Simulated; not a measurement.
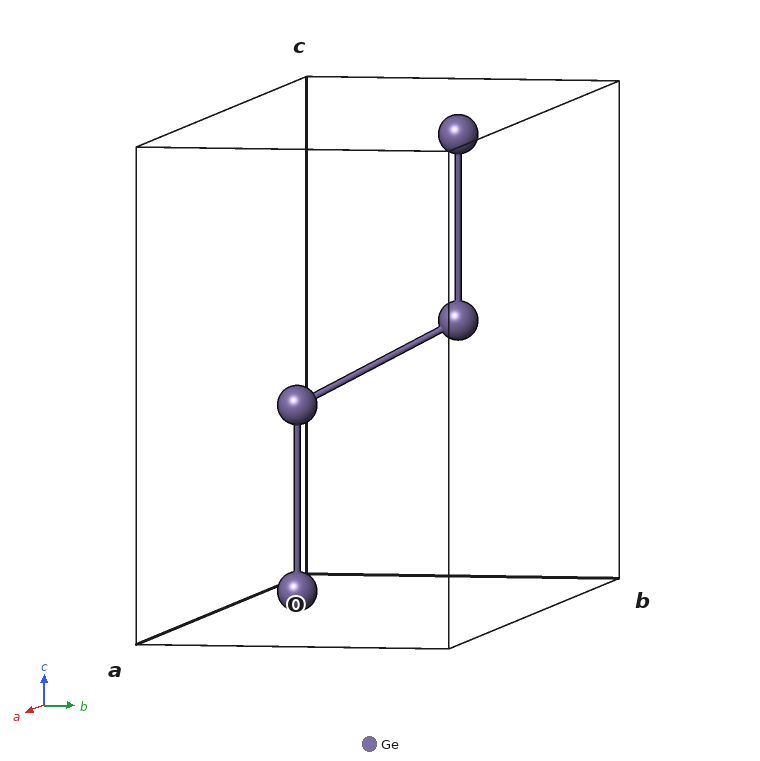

For Ge, the end point of a relaxation with DFT PBE, scalar-relativistic, plane waves, PAW: one unit cell is drawn above. The drawing is computed from the coordinates (standard cell, symmetry found to 0.002 Å).

```
Ge
1.0
     4.05782    0.00000    0.00000
    -2.02891    3.51418    0.00000
     0.00000    0.00000    6.69500
Ge
4
Cartesian
  2.0289 1.1714 0.4208
  0.0000 2.3428 3.7683
  2.0289 1.1714 2.9267
  0.0000 2.3428 6.2742
```

What is its point group?

6/mmm (D6h), order 24, hexagonal system: one sixfold axis, six twofold axes, seven mirror planes, an inversion centre.

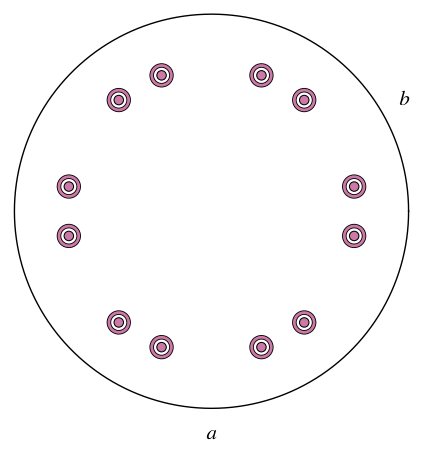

Stereographic projection: filled dots lie in the upper hemisphere, open rings in the lower. The poles are one general form. The c axis points at the viewer.

What does this class allow?

Class 6/mmm is centrosymmetric, so neither piezoelectric nor pyroelectric; it is not chiral. Its Laue class is 6/mmm.

Run time: the PBE cell relaxation behind this (4 atoms in its input) took 46 s on one thread (processor not recorded). The program was a development build.
